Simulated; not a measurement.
Given this structure:

```xyz
12
Lattice="5.0707 0.0000 0.0000 0.0000 5.0707 0.0000 0.0000 0.0000 5.0707" Properties=species:S:1:pos:R:3 pbc="T T T"
Zr    0.0000    0.0000    0.0000
O     1.2677    3.8031    3.8031
O     1.2677    1.2677    3.8031
Zr    0.0000    2.5354    2.5354
O     1.2677    1.2677    1.2677
O     1.2677    3.8031    1.2677
Zr    2.5354    0.0000    2.5354
O     3.8031    3.8031    1.2677
O     3.8031    1.2677    1.2677
Zr    2.5354    2.5354    0.0000
O     3.8031    1.2677    3.8031
O     3.8031    3.8031    3.8031
```

### Work out the structure from the coordinates.

The solid is ZrO2. The structure has Fm-3m (No. 225) symmetry and a face-centred cubic lattice. This arrangement goes by the name fluorite (CaF₂ type). The cell comprises 4 formula units: 4 Zr, 8 O. The polyhedra are ZrO8 cubes; they share edges. Zr is coordinated by eight O in a cubic arrangement at 2.20 Å. O bonds to four Zr in a tetrahedral arrangement at 2.20 Å. Some metal-metal contacts may not be counted. The bonds build a three-dimensional framework.

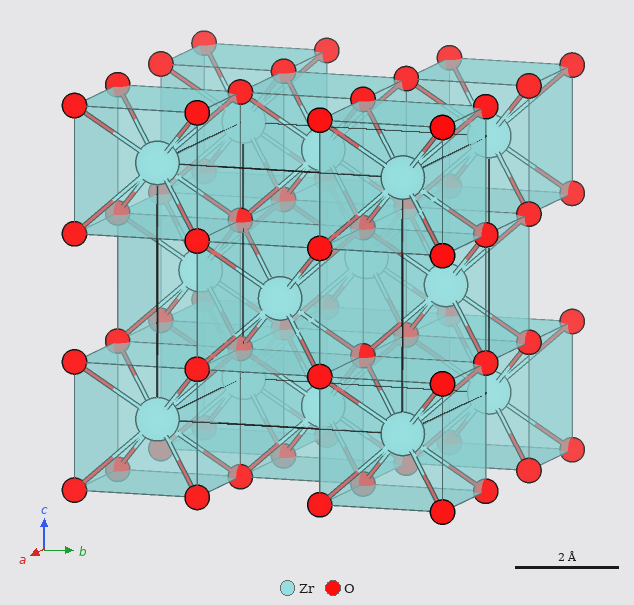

View slightly off an axis, drawn as a polyhedral model. The outline marks the conventional unit cell. Some neighbours outside the box are added. Colours: zirconium light teal, oxygen red.

The structure comes from a structure as deposited in the Crystallography Open Database. It was relaxed with DFT PBEsol, scalar-relativistic, plane waves, PAW under a constraint or pressure on the cell, so some stress remains.

The PBEsol cell relaxation behind this (3 atoms in its input) needed 10 s on one thread of Intel Xeon Platinum 8259CL (Skylake/Cascade Lake), with a peak memory of 0.37 GiB. The command was `dft run input.yaml --threads 1 --pin off --max-ram 3072MiB --backend cpu --events-out ev --progress --plain --runs-dir out`. The host was shared, and the program was a development build.
